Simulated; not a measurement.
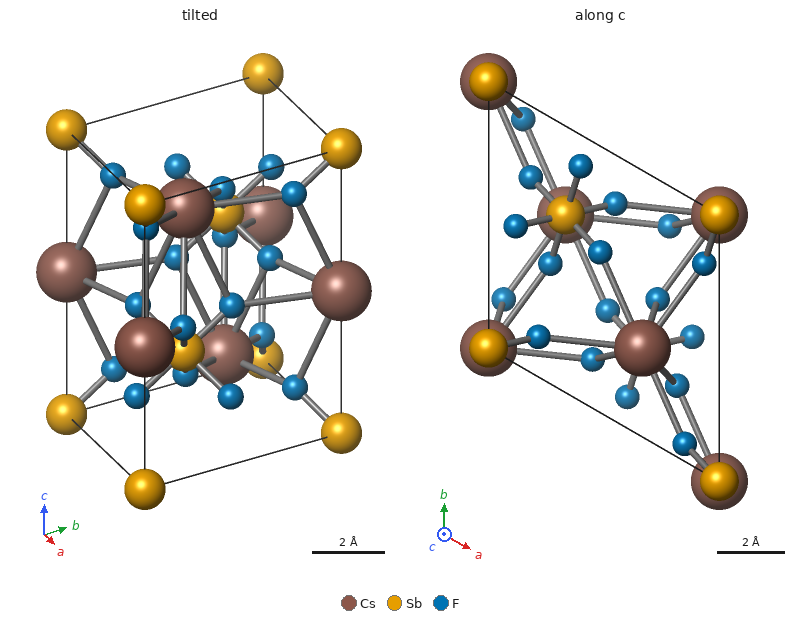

Crystal structure, ball-and-stick style, seen slightly off an axis and along the c axis. The outline marks the conventional unit cell. Cell: a = 7.97 Å, b = 7.97 Å, c = 8.33 Å, α = 90.00°, β = 90.00°, γ = 120.00°.

About the cell: it is a structure as deposited in the Crystallography Open Database, scaled to 102.7 % of the listed volume, and it is unrelaxed. It was run through an electronic-structure code as a DFT input.

Question: State composition, symmetry and coordination.

Answer: The material is CsSbF6. Space group: R-3 (No. 148). Lattice: rhombohedral (trigonal R). In the cell are 3 Cs, 3 Sb, 18 F, which makes 3 formula units. Around each Cs lie twelve F at about 3.1 to 3.4 Å. The Sb atoms are each bonded to six F in an octahedral arrangement at about 1.9 Å. F bonds to two Cs and one Sb (about 3.1 to 3.4 Å to Cs, 1.9 Å to Sb). With all bonds counted the structure is a three-dimensional framework. Leaving out the bonds to Cs, what remains is separate SbF6 groups.

The calculation used DFT, PAW plane waves, LDA, with a 420 eV plane-wave basis, k-points about 0.24 Å⁻¹ apart, Fermi-Dirac smearing of 0.1 eV, no spin polarisation.

Question: Classify it as metallic or gapped, with the value.

Answer: An insulator at this level, with a gap of 5.34 eV on the k-mesh.

Question: List the Bader charges.

Answer: Cs +0.96 e; Sb +3.21 e; F -0.69 e.

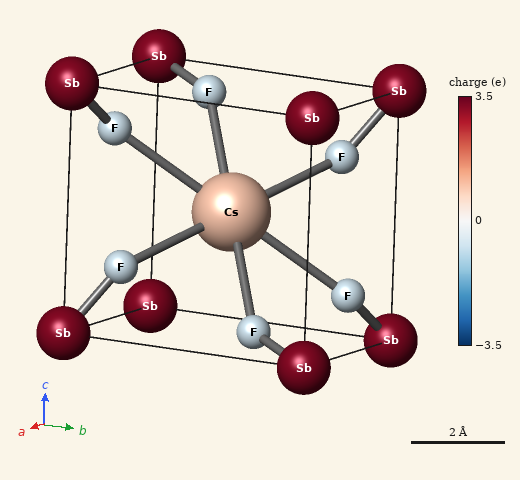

The atoms coloured by those charges. The run's cell of 8 atoms is drawn, so axes and origin can differ from the first picture.

Question: Does the calculation find this structure at rest?

Answer: No. The largest force is 0.14 eV/Å, on F. The pressure is -1.5 GPa, so the cell would contract.

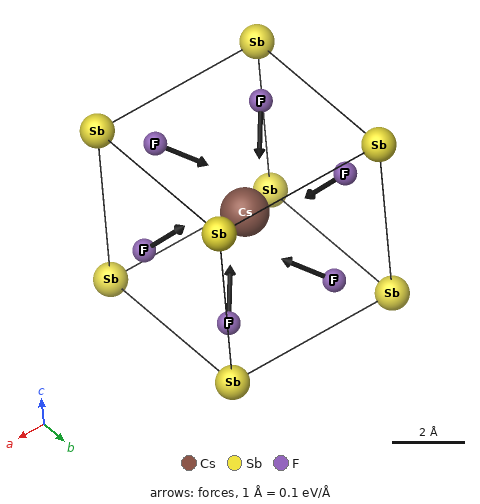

The forces as arrows. The run's cell of 8 atoms is drawn, so axes and origin can differ from the first picture.

Cost: the run behind this (8 atoms in its input) needed 36 s on one thread (processor not recorded). The program was a development build.
